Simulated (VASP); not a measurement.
**Ge: geometry relaxation (part 1 of 5)**

The run: geometry relaxation of Ge (4 atoms in the cell). Method and program: Kohn-Sham DFT of a periodic cell, BLYP, VASP PAW PBE potentials, recommended (VASP 6.6.1).

The structure derives from a Materials Project entry. The run did not end well.

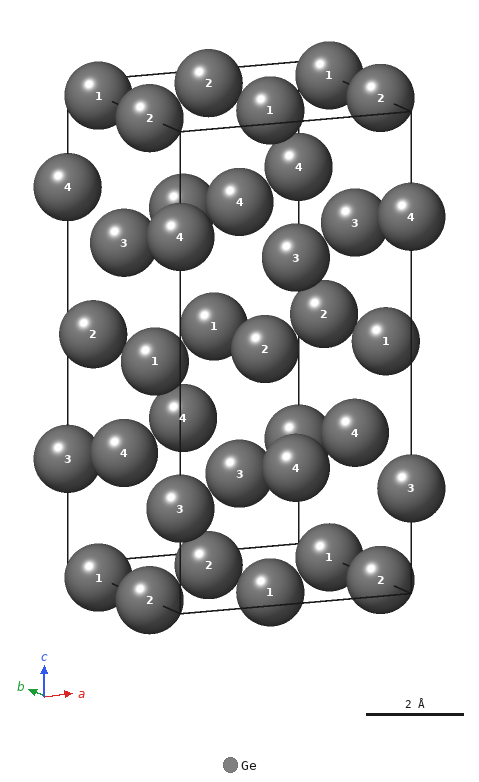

*The structure as given in the input (spheres-only view of the cell 4 times as large as that of the calculation, set on its symmetry axes, seen slightly off an axis; atoms are numbered from 1 in the order of the input).*

## INCAR
```
PREC = Accurate ; ENCUT = 600
EDIFF = 1E-7 ; ISMEAR = 1
SIGMA = 0.5 ; LREAL = F
LASPH = T ; NELM = 100
ALGO = Normal ; ISIF = 3
LWAVE = F ; LCHARG = F
GGA = B5 ; ALDAX = 1.0
AGGAX = 1.0 ; AGGAC = 1.0
ALDAC = 0.0 ; IBRION = 2
NSW = 40 ; EDIFFG = -0.005
NELECT = 56.5
```

## KPOINTS
```
regular mesh
0
Gamma
  5 5 5
```

## POSCAR
```
Ge
1.0
    0.0000000000      2.8857400000      5.1156650000
    2.6304970000      0.0000000000      5.1156650000
    2.6304970000      2.8857400000      0.0000000000
Ge
4
Direct
    0.7264900000      0.2735100000      0.7264900000
    0.2735100000      0.7264900000      0.2735100000
    0.2181330000      0.2181330000      0.7818670000
    0.7818670000      0.7818670000      0.2181330000
```

Run on 1 thread of Intel Xeon (Granite Rapids), 96 GiB of memory available, shared host.

Launched with:
```bash
cat potpaw_PBE.64/Ge_d/POTCAR > POTCAR
mpirun -np 1 vasp_std > vasp.out
```

## OSZICAR
```
N       E                     dE             d eps       ncg     rms          rms(c)
DAV:   1     0.505618971648E+03    0.50562E+03   -0.31119E+04  2074   0.530E+03
DAV:   2     0.727974354635E+02   -0.43282E+03   -0.42654E+03  1782   0.889E+02
DAV:   3    -0.589912637906E+01   -0.78697E+02   -0.77917E+02  2009   0.223E+02
DAV:   4    -0.101388817564E+02   -0.42398E+01   -0.42039E+01  2034   0.611E+01
DAV:   5    -0.102306292063E+02   -0.91747E-01   -0.91690E-01  2108   0.101E+01    0.269E+00
DAV:   6    -0.102425998681E+02   -0.11971E-01   -0.59001E-02  2870   0.550E+00    0.157E+00
DAV:   7    -0.102506262099E+02   -0.80263E-02   -0.45085E-02  2195   0.344E+00    0.230E-01
DAV:   8    -0.102519012011E+02   -0.12750E-02   -0.75143E-03  2065   0.157E+00    0.109E-01
DAV:   9    -0.102519898136E+02   -0.88612E-04   -0.15607E-03  2387   0.195E+00    0.283E-02
DAV:  10    -0.102520475068E+02   -0.57693E-04   -0.44063E-04  2068   0.740E-01    0.135E-02
DAV:  11    -0.102520523427E+02   -0.48358E-05   -0.16753E-04  2171   0.179E-01    0.803E-03
DAV:  12    -0.102520499312E+02    0.24115E-05   -0.10779E-05  2363   0.113E-01    0.155E-03
DAV:  13    -0.102520502933E+02   -0.36212E-06   -0.33776E-06  1926   0.214E-02    0.832E-04
DAV:  14    -0.102520503939E+02   -0.10058E-06   -0.31846E-07  1370   0.812E-03    0.547E-04
DAV:  15    -0.102520503016E+02    0.92288E-07   -0.11268E-07  1027   0.911E-03
   1 F= -.10252050E+02 E0= -.10241390E+02  d E =-.102521E+02
       N       E                     dE             d eps       ncg     rms          rms(c)
DAV:   1    -0.598621887347E+02   -0.49610E+02   -0.11262E+03  2265   0.764E+02    0.404E+01
DAV:   2    -0.245776793087E+02    0.35285E+02   -0.51687E+01  2033   0.915E+01    0.204E+01
DAV:   3    -0.120580320781E+02    0.12520E+02   -0.31733E+01  2110   0.617E+01    0.609E+00
DAV:   4    -0.114711475157E+02    0.58688E+00   -0.40199E+00  2103   0.280E+01    0.255E+00
DAV:   5    -0.113974156623E+02    0.73732E-01   -0.22717E-01  2307   0.535E+00    0.459E-01
DAV:   6    -0.113717322057E+02    0.25683E-01   -0.14995E-01  2173   0.684E+00    0.290E-01
DAV:   7    -0.113730201610E+02   -0.12880E-02   -0.16665E-02  1909   0.256E+00    0.155E-01
DAV:   8    -0.113724262668E+02    0.59389E-03   -0.40292E-03  2217   0.135E+00    0.264E-02
DAV:   9    -0.113724842320E+02   -0.57965E-04   -0.11729E-03  2095   0.404E-01    0.248E-02
DAV:  10    -0.113724715652E+02    0.12667E-04   -0.51979E-05  2398   0.170E-01    0.156E-02
DAV:  11    -0.113724682304E+02    0.33348E-05   -0.14982E-05  2457   0.159E-01    0.445E-03
DAV:  12    -0.113724699422E+02   -0.17118E-05   -0.20567E-05  2472   0.630E-02    0.111E-03
DAV:  13    -0.113724705007E+02   -0.55845E-06   -0.67191E-06  1790   0.314E-02    0.126E-03
DAV:  14    -0.113724705013E+02   -0.62209E-09   -0.12738E-07  1074   0.245E-02
   2 F= -.11372471E+02 E0= -.11363336E+02  d E =-.112042E+01
       N       E                     dE             d eps       ncg     rms          rms(c)
DAV:   1    -0.113924203090E+02   -0.19950E-01   -0.30240E-01  2174   0.803E+00    0.804E-01
DAV:   2    -0.113775692096E+02    0.14851E-01   -0.22906E-02  2220   0.205E+00    0.413E-01
DAV:   3    -0.113728698930E+02    0.46993E-02   -0.98158E-03  2271   0.124E+00    0.725E-02
DAV:   4    -0.113725553711E+02    0.31452E-03   -0.75102E-04  2215   0.496E-01    0.266E-02
DAV:   5    -0.113725464257E+02    0.89455E-05   -0.88842E-05  2055   0.263E-01    0.111E-02
DAV:   6    -0.113725474622E+02   -0.10366E-05   -0.11577E-05  2394   0.825E-02    0.500E-03
DAV:   7    -0.113725474359E+02    0.26332E-07   -0.17338E-06  2627   0.219E-02    0.127E-03
DAV:   8    -0.113725473951E+02    0.40800E-07   -0.64938E-07  1589   0.790E-03
   3 F= -.11372547E+02 E0= -.11363577E+02  d E =-.112050E+01
       N       E                     dE             d eps       ncg     rms          rms(c)
DAV:   1    -0.113868511262E+02   -0.14304E-01   -0.70573E-01  2078   0.599E+00    0.640E-01
DAV:   2    -0.113803274206E+02    0.65237E-02   -0.24884E-02  2545   0.233E+00    0.395E-01
DAV:   3    -0.113763692906E+02    0.39581E-02   -0.92077E-03  2434   0.134E+00    0.433E-02
DAV:   4    -0.113766016679E+02   -0.23238E-03   -0.28802E-03  1968   0.693E-01    0.335E-02
DAV:   5    -0.113765999914E+02    0.16765E-05   -0.12116E-04  2370   0.119E-01    0.158E-02
DAV:   6    -0.113766012375E+02   -0.12462E-05   -0.22254E-05  2233   0.846E-02    0.364E-03
DAV:   7    -0.113766011886E+02    0.48944E-07   -0.18425E-06  2558   0.536E-02    0.128E-03
DAV:   8    -0.113766013029E+02   -0.11428E-06   -0.10059E-06  1858   0.114E-02    0.556E-04
DAV:   9    -0.113766012855E+02    0.17426E-07   -0.69164E-08   953   0.945E-03
   4 F= -.11376601E+02 E0= -.11367287E+02  d E =-.405389E-02
       N       E                     dE             d eps       ncg     rms          rms(c)
DAV:   1    -0.114795109556E+02   -0.10291E+00   -0.64265E+00  2109   0.184E+01    0.191E+00
DAV:   2    -0.114221274657E+02    0.57383E-01   -0.23405E-01  2367   0.569E+00    0.118E+00
DAV:   3    -0.113862313599E+02    0.35896E-01   -0.74778E-02  2348   0.305E+00    0.123E-01
DAV:   4    -0.113881191677E+02   -0.18878E-02   -0.23017E-02  2024   0.206E+00    0.981E-02
DAV:   5    -0.113881432303E+02   -0.24063E-04   -0.13783E-03  2121   0.389E-01    0.505E-02
DAV:   6    -0.113881404069E+02    0.28234E-05   -0.85303E-05  2777   0.373E-01    0.107E-02
DAV:   7    -0.113881425776E+02   -0.21708E-05   -0.34776E-05  2096   0.628E-02    0.596E-03
DAV:   8    -0.113881426800E+02   -0.10235E-06   -0.22054E-06  2183   0.275E-02    0.210E-03
DAV:   9    -0.113881426292E+02    0.50790E-07   -0.28585E-07  1391   0.166E-02
   5 F= -.11388143E+02 E0= -.11378344E+02  d E =-.155952E-01
       N       E                     dE             d eps       ncg     rms          rms(c)
DAV:   1    -0.117610888919E+02   -0.37295E+00   -0.26238E+01  2246   0.384E+01    0.379E+00
DAV:   2    -0.115387706485E+02    0.22232E+00   -0.96098E-01  2190   0.109E+01    0.233E+00
DAV:   3    -0.113973891684E+02    0.14138E+00   -0.31659E-01  2265   0.451E+00    0.242E-01
DAV:   4    -0.114037086852E+02   -0.63195E-02   -0.79444E-02  2223   0.411E+00    0.198E-01
DAV:   5    -0.114037189245E+02   -0.10239E-04   -0.46866E-03  2166   0.928E-01    0.103E-01
DAV:   6    -0.114037456393E+02   -0.26715E-04   -0.57364E-04  2325   0.101E+00    0.162E-02
DAV:   7    -0.114037552653E+02   -0.96260E-05   -0.11994E-04  2682   0.178E-01    0.126E-02
DAV:   8    -0.114037559742E+02   -0.70883E-06   -0.14582E-05  1931   0.367E-02    0.437E-03
DAV:   9    -0.114037558246E+02    0.14960E-06   -0.20395E-06  2124   0.134E-02    0.143E-03
DAV:  10    -0.114037558889E+02   -0.64332E-07   -0.20098E-07  1314   0.248E-02
   6 F= -.11403756E+02 E0= -.11393448E+02  d E =-.312085E-01
       N       E                     dE             d eps       ncg     rms          rms(c)
DAV:   1    -0.127540912907E+02   -0.13503E+01   -0.11189E+02  2465   0.865E+01    0.745E+00
DAV:   2    -0.119110878138E+02    0.84300E+00   -0.39792E+00  2176   0.224E+01    0.458E+00
DAV:   3    -0.113665488870E+02    0.54454E+00   -0.12462E+00  2158   0.724E+00    0.506E-01
DAV:   4    -0.113893881894E+02   -0.22839E-01   -0.28254E-01  2449   0.675E+00    0.404E-01
DAV:   5    -0.113882777518E+02    0.11104E-02   -0.14285E-02  2012   0.157E+00    0.215E-01
DAV:   6    -0.113884834349E+02   -0.20568E-03   -0.24115E-03  2391   0.123E+00    0.384E-02
DAV:   7    -0.113885074863E+02   -0.24051E-04   -0.32436E-04  1991   0.246E-01    0.209E-02
DAV:   8    -0.113885085337E+02   -0.10474E-05   -0.46767E-05  2056   0.126E-01    0.474E-03
DAV:   9    -0.113885088443E+02   -0.31058E-06   -0.79947E-06  2348   0.715E-02    0.237E-03
DAV:  10    -0.113885092586E+02   -0.41433E-06   -0.23165E-06  2147   0.152E-02    0.852E-04
DAV:  11    -0.113885092592E+02   -0.54388E-09   -0.15608E-07  1200   0.128E-02
   7 F= -.11388509E+02 E0= -.11379414E+02  d E =-.159619E-01
       N       E                     dE             d eps       ncg     rms          rms(c)
DAV:   1    -0.121403276968E+02   -0.75182E+00   -0.54435E+01  2112   0.553E+01    0.556E+00
DAV:   2    -0.116863336957E+02    0.45399E+00   -0.20793E+00  2154   0.163E+01    0.343E+00
DAV:   3    -0.113935984887E+02    0.29274E+00   -0.64852E-01  2354   0.959E+00    0.402E-01
DAV:   4    -0.114075239206E+02   -0.13925E-01   -0.16926E-01  1928   0.415E+00    0.308E-01
DAV:   5    -0.114068489413E+02    0.67498E-03   -0.79747E-03  2133   0.989E-01    0.171E-01
DAV:   6    -0.114068810068E+02   -0.32066E-04   -0.98480E-04  2372   0.667E-01    0.258E-02
DAV:   7    -0.114068815479E+02   -0.54105E-06   -0.13668E-04  2479   0.269E-01    0.116E-02
DAV:   8    -0.114068831088E+02   -0.15609E-05   -0.26958E-05  2252   0.117E-01    0.473E-03
DAV:   9    -0.114068835769E+02   -0.46812E-06   -0.57608E-06  2121   0.421E-02    0.232E-03
DAV:  10    -0.114068837119E+02   -0.13501E-06   -0.11453E-06  1916   0.194E-02    0.585E-04
DAV:  11    -0.114068837081E+02    0.37944E-08   -0.15744E-07  1111   0.111E-02
   8 F= -.11406884E+02 E0= -.11396401E+02  d E =-.343363E-01
       N       E                     dE             d eps       ncg     rms          rms(c)
DAV:   1    -0.114111366317E+02   -0.42529E-02   -0.78560E-01  2054   0.619E+00    0.295E-01
DAV:   2    -0.114109195850E+02    0.21705E-03   -0.16903E-02  2611   0.160E+00    0.176E-01
DAV:   3    -0.114102094214E+02    0.71016E-03   -0.24849E-03  2325   0.102E+00    0.286E-02
DAV:   4    -0.114102275695E+02   -0.18148E-04   -0.56822E-04  1980   0.604E-01    0.159E-02
DAV:   5    -0.114102213832E+02    0.61863E-05   -0.12862E-04  2139   0.148E-01    0.890E-03
DAV:   6    -0.114102210288E+02    0.35434E-06   -0.62424E-06  2824   0.501E-02    0.381E-03
DAV:   7    -0.114102212297E+02   -0.20084E-06   -0.90279E-07  2103   0.104E-02    0.136E-03
DAV:   8    -0.114102210239E+02    0.20582E-06   -0.19261E-07   963   0.719E-03    0.232E-04
DAV:   9    -0.114102210001E+02    0.23751E-07   -0.34002E-08   942   0.229E-03
   9 F= -.11410221E+02 E0= -.11399776E+02  d E =-.333729E-02
       N       E                     dE             d eps       ncg     rms          rms(c)
DAV:   1    -0.114262070543E+02   -0.15986E-01   -0.71961E+00  2078   0.194E+01    0.889E-01
DAV:   2    -0.114255980081E+02    0.60905E-03   -0.16978E-01  2468   0.494E+00    0.518E-01
DAV:   3    -0.114196706762E+02    0.59273E-02   -0.22901E-02  2298   0.257E+00    0.905E-02
DAV:   4    -0.114197924430E+02   -0.12177E-03   -0.44500E-03  2018   0.187E+00    0.443E-02
DAV:   5    -0.114198082786E+02   -0.15836E-04   -0.11277E-03  2185   0.414E-01    0.254E-02
DAV:   6    -0.114198060015E+02    0.22771E-05   -0.54943E-05  2542   0.181E-01    0.949E-03
DAV:   7    -0.114198071641E+02   -0.11626E-05   -0.11249E-05  2261   0.414E-02    0.358E-03
DAV:   8    -0.114198068318E+02    0.33236E-06   -0.86872E-07  2102   0.127E-02    0.653E-04
DAV:   9    -0.114198067645E+02    0.67281E-07   -0.92779E-08   987   0.634E-03
  10 F= -.11419807E+02 E0= -.11409720E+02  d E =-.129231E-01
       N       E                     dE             d eps       ncg     rms          rms(c)
DAV:   1    -0.114822213689E+02   -0.62415E-01   -0.30205E+01  2454   0.420E+01    0.177E+00
DAV:   2    -0.114588902381E+02    0.23331E-01   -0.47951E-01  2217   0.933E+00    0.102E+00
DAV:   3    -0.114365241269E+02    0.22366E-01   -0.98462E-02  2287   0.481E+00    0.182E-01
DAV:   4    -0.114363113044E+02    0.21282E-03   -0.15093E-02  2040   0.456E+00    0.906E-02
DAV:   5    -0.114365881915E+02   -0.27689E-03   -0.76191E-03  2146   0.112E+00    0.480E-02
DAV:   6    -0.114366048167E+02   -0.16625E-04   -0.35277E-04  2121   0.227E-01    0.244E-02
DAV:   7    -0.114366005813E+02    0.42354E-05   -0.30328E-05  2311   0.120E-01    0.553E-03
DAV:   8    -0.114365996315E+02    0.94984E-06   -0.11430E-05  2120   0.429E-02    0.160E-03
DAV:   9    -0.114365996549E+02   -0.23394E-07   -0.64052E-07  1950   0.908E-03
  11 F= -.11436600E+02 E0= -.11428358E+02  d E =-.297159E-01
       N       E                     dE             d eps       ncg     rms          rms(c)
DAV:   1    -0.115690636253E+02   -0.13246E+00   -0.13604E+02  2676   0.104E+02    0.348E+00
DAV:   2    -0.115473238278E+02    0.21740E-01   -0.25693E+00  2252   0.182E+01    0.197E+00
DAV:   3    -0.114553669840E+02    0.91957E-01   -0.26805E-01  2136   0.615E+00    0.375E-01
DAV:   4    -0.114546712885E+02    0.69570E-03   -0.45554E-02  2101   0.600E+00    0.162E-01
DAV:   5    -0.114549946167E+02   -0.32333E-03   -0.12695E-02  2185   0.136E+00    0.860E-02
DAV:   6    -0.114550007841E+02   -0.61674E-05   -0.56406E-04  2464   0.372E-01    0.347E-02
DAV:   7    -0.114550043549E+02   -0.35708E-05   -0.68744E-05  2027   0.103E-01    0.123E-02
DAV:   8    -0.114550005812E+02    0.37737E-05   -0.21138E-05  2095   0.663E-02    0.262E-03
DAV:   9    -0.114550005913E+02   -0.10121E-07   -0.14961E-06  2229   0.152E-02    0.897E-04
DAV:  10    -0.114550006406E+02   -0.49296E-07   -0.22810E-07  1305   0.627E-03
  12 F= -.11455001E+02 E0= -.11451956E+02  d E =-.481169E-01
       N       E                     dE             d eps       ncg     rms          rms(c)
DAV:   1    -0.116799881951E+02   -0.22499E+00   -0.13235E+01  2578   0.314E+01    0.264E+00
DAV:   2    -0.115447054312E+02    0.13528E+00   -0.35270E-01  2151   0.765E+00    0.154E+00
DAV:   3    -0.114783063928E+02    0.66399E-01   -0.15694E-01  2170   0.401E+00    0.198E-01
DAV:   4    -0.114793771077E+02   -0.10707E-02   -0.36249E-02  1899   0.261E+00    0.129E-01
DAV:   5    -0.114793045277E+02    0.72580E-04   -0.19203E-03  2212   0.618E-01    0.533E-02
DAV:   6    -0.114793022799E+02    0.22478E-05   -0.19167E-04  2051   0.361E-01    0.135E-02
DAV:   7    -0.114793062446E+02   -0.39647E-05   -0.49508E-05  2354   0.791E-02    0.615E-03
DAV:   8    -0.114793060671E+02    0.17753E-06   -0.22802E-06  2443   0.274E-02    0.269E-03
DAV:   9    -0.114793060398E+02    0.27236E-07   -0.96229E-07  1889   0.104E-02
  13 F= -.11479306E+02 E0= -.11476889E+02  d E =-.243054E-01
       N       E                     dE             d eps       ncg     rms          rms(c)
DAV:   1    -0.132577395822E+02   -0.17784E+01   -0.12942E+02  2666   0.115E+02    0.777E+00
DAV:   2    -0.120981569017E+02    0.11596E+01   -0.35890E+00  2123   0.236E+01    0.447E+00
DAV:   3    -0.115200871568E+02    0.57807E+00   -0.13905E+00  2139   0.105E+01    0.609E-01
DAV:   4    -0.115253007626E+02   -0.52136E-02   -0.24968E-01  1922   0.671E+00    0.388E-01
DAV:   5    -0.115247229518E+02    0.57781E-03   -0.20441E-02  2229   0.164E+00    0.165E-01
DAV:   6    -0.115246400368E+02    0.82915E-04   -0.10195E-03  2448   0.120E+00    0.496E-02
DAV:   7    -0.115246575195E+02   -0.17483E-04   -0.40862E-04  2371   0.222E-01    0.159E-02
DAV:   8    -0.115246563522E+02    0.11673E-05   -0.43193E-05  2096   0.247E-01    0.701E-03
DAV:   9    -0.115246569850E+02   -0.63277E-06   -0.87834E-06  2216   0.424E-02    0.200E-03
DAV:  10    -0.115246570439E+02   -0.58961E-07   -0.10580E-06  1963   0.103E-02    0.990E-04
DAV:  11    -0.115246570469E+02   -0.29850E-08   -0.11137E-07   961   0.156E-02
  14 F= -.11524657E+02 E0= -.11530483E+02  d E =-.696564E-01
       N       E                     dE             d eps       ncg     rms          rms(c)
DAV:   1    -0.119475703017E+02   -0.42291E+00   -0.28936E+01  2609   0.469E+01    0.373E+00
DAV:   2    -0.116562838371E+02    0.29129E+00   -0.69460E-01  2094   0.106E+01    0.216E+00
DAV:   3    -0.115231286126E+02    0.13316E+00   -0.33319E-01  2106   0.555E+00    0.309E-01
DAV:   4    -0.115250131539E+02   -0.18845E-02   -0.73325E-02  1956   0.485E+00    0.192E-01
DAV:   5    -0.115251046812E+02   -0.91527E-04   -0.78263E-03  2205   0.185E+00    0.851E-02
DAV:   6    -0.115251842199E+02   -0.79539E-04   -0.12241E-03  2210   0.848E-01    0.389E-02
DAV:   7    -0.115252044169E+02   -0.20197E-04   -0.29444E-04  2638   0.161E-01    0.124E-02
DAV:   8    -0.115252073921E+02   -0.29752E-05   -0.33687E-05  1942   0.725E-02    0.500E-03
DAV:   9    -0.115252066672E+02    0.72488E-06   -0.19747E-06  2144   0.688E-02    0.104E-03
DAV:  10    -0.115252067597E+02   -0.92514E-07   -0.74718E-07  1707   0.131E-02
  15 F= -.11525207E+02 E0= -.11535669E+02  d E =-.702061E-01
       N       E                     dE             d eps       ncg     rms          rms(c)
DAV:   1    -0.116349872303E+02   -0.10978E+00   -0.74023E+00  2154   0.205E+01    0.194E+00
DAV:   2    -0.115616562919E+02    0.73331E-01   -0.23974E-01  2239   0.697E+00    0.114E+00
DAV:   3    -0.115276498700E+02    0.34006E-01   -0.12171E-01  2224   0.423E+00    0.176E-01
DAV:   4    -0.115277769361E+02   -0.12707E-03   -0.19881E-02  2030   0.265E+00    0.108E-01
```

The BLYP cell relaxation behind this (4 atoms in its input) was stopped at its time limit after 25 min of wall time on one MPI rank of Intel Xeon 6975P-C (Granite Rapids). The machine was shared with other jobs.
